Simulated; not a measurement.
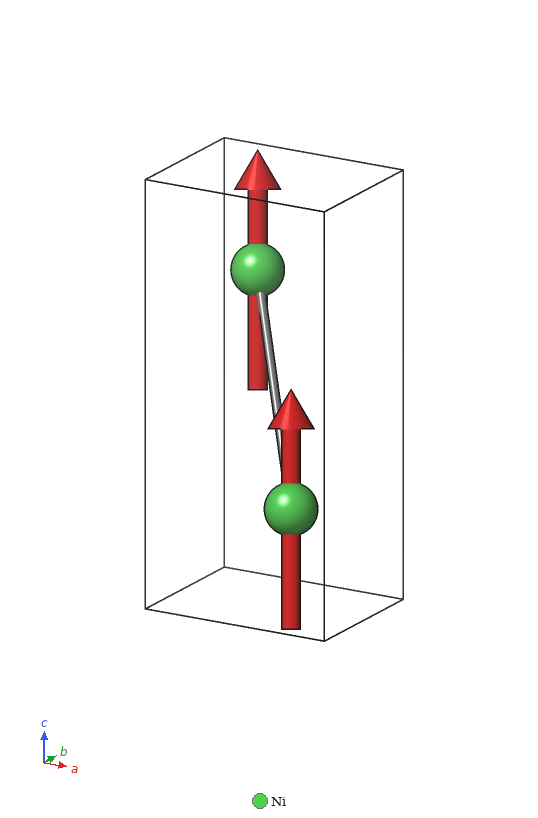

Shown here is a ball-and-stick view of the crystal, taken slightly off an axis. The frame is the simulation cell; atoms at its boundary are shown with their periodic copies. Arrows are the site magnetic moments above 0.25 μB; longer means larger, and red and blue are up and down (without spin-orbit coupling the axis itself is arbitrary).

This is the state reached for Ni. Calculation details: unnamed code, DFT PBE, scalar-relativistic, plane waves, PAW; plane waves up to 420 eV, 18×18×10 k-mesh, Gaussian smearing of 0.1 eV, collinear spins.

Read the magnetic state from the picture.

Answer. Ferromagnetic (within this cell). Site moments: 2 Ni +0.7 μB. The net spin moment of the whole cell is 1.2 μB.

The structure was taken from a structure listed in the Materials Project, with elements exchanged, so it need not be a known form of the compound. The geometry is the end of a relaxation with DFT PBE, scalar-relativistic, plane waves, PAW.

Run time: the PBE cell relaxation behind this (2 atoms in its input) needed 25 s of wall time on one thread of AMD EPYC 9R45 (Zen 5), with a peak memory of 0.53 GiB. The host was shared with other jobs. The program was a development build.
